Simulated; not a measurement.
Input

```
crystal:
  lattice:
    - [-3.3682909589, 3.3682909589, 3.0496619519]
    - [3.3682909589, -3.3682909589, 3.0496619519]
    - [3.3682909589, 3.3682909589, -3.0496619519]
  atoms:
    - { symbol: Zr, position: [0.0, 0.0, 0.0] }
    - { symbol: Zr, position: [0.75, 0.25, 0.5] }
    - { symbol: Si, position: [0.5, 0.5, 0.0] }
    - { symbol: Si, position: [0.25, 0.75, 0.5] }
    - { symbol: O, position: [0.6797, 0.4958, 0.8161] }
    - { symbol: O, position: [0.2458, 0.9297, 0.3161] }
    - { symbol: O, position: [0.6797, 0.8636, 0.1839] }
    - { symbol: O, position: [0.6136, 0.9297, 0.6839] }
    - { symbol: O, position: [0.0703, 0.3864, 0.3161] }
    - { symbol: O, position: [0.5042, 0.3203, 0.1839] }
    - { symbol: O, position: [0.0703, 0.7542, 0.6839] }
    - { symbol: O, position: [0.1364, 0.3203, 0.8161] }
hamiltonian:
  xc: pbe
  pseudopotentials: { kind: paw }
kpoints:
  mp_grid: { grid: [6, 6, 6] }
scf:
  occupations: { method: fermi_dirac, width: 0.05 }
output:
  forces: true
  stress: true
  eigenvalues: true
  write_density: true
  write_potential: true
  elf: true
  volumetric_format: npy
```

Launched as:

```sh
dft run input.yaml --threads 4 --pin off --max-ram 10240MiB --backend cpu --events-out ev --progress --plain --runs-dir out
```

Below, planes, directions and counts refer to the conventional cell (a = 6.74 Å, b = 6.74 Å, c = 6.10 Å, α = 90.00°, β = 90.00°, γ = 90.00°).

Space group I4₁/amd; computed pressure about −6 GPa in this cell.

Method: Kohn-Sham DFT of a periodic cell, PBE, built-in PAW.

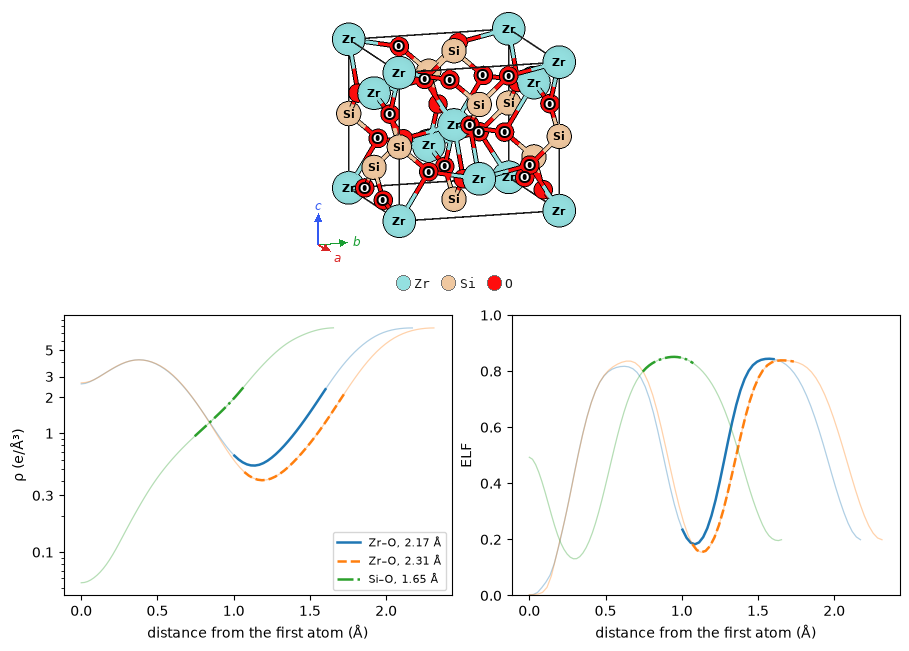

ZrSiO$_{4}$. Valence electron density and ELF along straight lines between neighbouring atoms. Thin, pale parts lie inside the atomic spheres. The structure is drawn too.

In a PAW calculation such maps are meaningful between the atoms, not at the nuclei.

Q: What can be read from the curves?

A: Zr–O (2.17 Å): ρ is about 0.55 e/Å³ halfway; the ELF peaks at about 0.85 in the valence shell of O, 0.6 Å from its nucleus, and drops to about 0.20 between the two atoms; no shared electron pair shows on this line.
Zr–O (2.31 Å): ρ at the midpoint is about 0.41 e/Å³; the ELF peaks at about 0.85 in the valence shell of O, 0.7 Å from its nucleus, and drops to about 0.15 between the two atoms: no localised pair shows between them.
Si–O (1.65 Å): ρ at the midpoint is about 1.2 e/Å³; the ELF peaks at about 0.85 between the atoms; a shared but strongly polarised pair.

The PBE single point behind this (12 atoms in its input) needed 4.7 s of wall time on 4 threads of Arm Neoverse V1, with a peak memory of 0.59 GiB. The host was shared, and the program was a development build.
